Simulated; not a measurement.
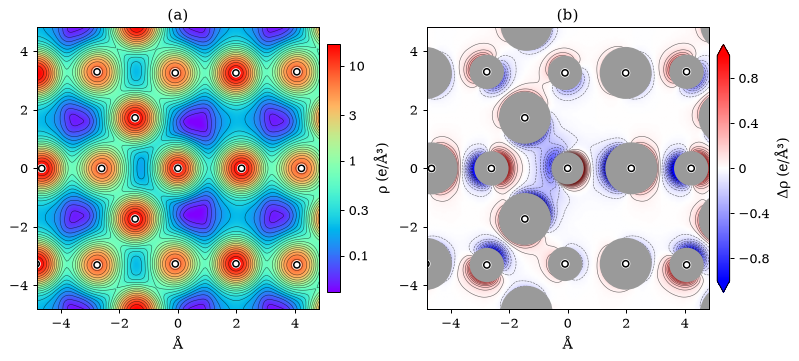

A point defect in SnO2, in a 48-site supercell (relaxed): (a) valence pseudo-density and (b) its difference from the perfect crystal, on a plane through the defect site (centre) and two of its neighbours; periodic copies of the defect may show near the edges. Circles mark nuclei; grey discs cover the cores in (b).

Host space group Imma; k mesh 1×2×2, Gaussian smearing of 0.05 eV; spin-polarised. The host cell comes from a database of computed structures, not from a measurement. Periodic copies of the defect are only 6.8 Å apart, so its states may overlap. The defect started at one place with small seeded moments; other sites and spin states weren't tried.

The calculation used DFT PBE, scalar-relativistic, plane waves, PAW.

Which defect is it: a tin vacancy, interstitial H or F on an oxygen site?

F on an oxygen site: the site holds an atom whose density differs from that of its host twins. Counted by group (filled d shells left out), the cell holds 1 valence electron more than the perfect one, and no moment. The electron count is odd, yet no moment remains: both spins share partly filled bands (by smearing, or filled at some k-points only), which isn't shown to be the ground state.

Timing: 3 timed runs behind this (inputs of 48 atoms) took 12 s to 3.5 min of wall time each, on 4 threads of Intel Xeon Platinum 8259CL (Skylake/Cascade Lake). Launch command: `dft run input.yaml --threads 4 --pin off --max-ram 10240MiB --backend cpu --events-out ev --progress --plain --runs-dir out`. The machines were shared, so the times are rough. The program was a development build.
